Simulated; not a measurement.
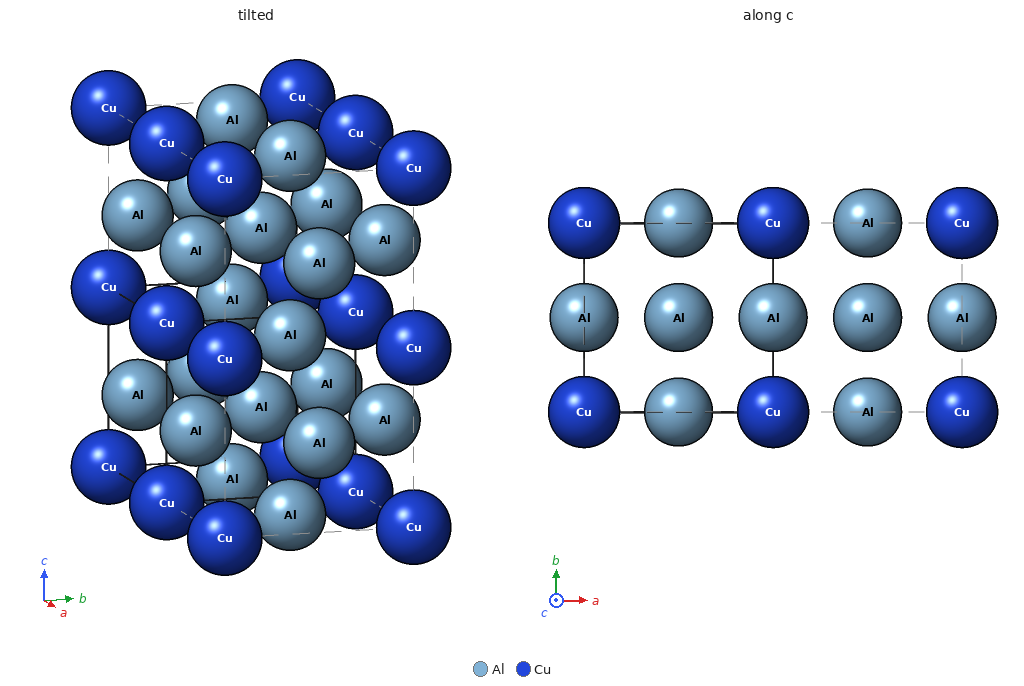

Shown here is a spheres-only view of the crystal, taken slightly off an axis and along the c axis. The conventional unit cell (solid box) is repeated to 2×1×2 cells.

Al3Cu, space group P4/mmm (No. 123), a = 3.89 Å, b = 3.89 Å, c = 3.60 Å, α = 90.00°, β = 90.00°, γ = 90.00°.

Theory: DFT r2SCAN, scalar-relativistic, plane waves, PAW. Numerical settings: a cutoff energy of 500 eV, k-points about 0.15 Å⁻¹ apart, Gaussian smearing of 0.15 eV, no spin polarisation.

What is the electronic character?

No gap: in this calculation bands cross the Fermi level.

Which way would the volume go on relaxing?

The computed pressure is 9.7 GPa (compressed: it would expand). The stress isn't hydrostatic: its largest component is 15.7 GPa in size.

It derives from a structure listed in the Materials Project. The cell was then strained or its atoms displaced on purpose. It was the input of a calculation with the program.

At this level of theory the run's own cell isn't at rest (compressed, at 10 GPa), so its distances can differ from those at equilibrium, the more so the softer the solid.

Cost: the r2SCAN single point behind this (4 atoms in its input) needed 49 s of wall time on one thread of Intel Xeon at 2.5 GHz (Skylake/Cascade Lake), with a peak memory of 0.6 GiB. The command was `dft run input.yaml --threads 1 --pin off --max-ram 2560MiB --backend cpu --events-out ev --progress --plain --runs-dir out`. The host was shared, and the program was a development build.
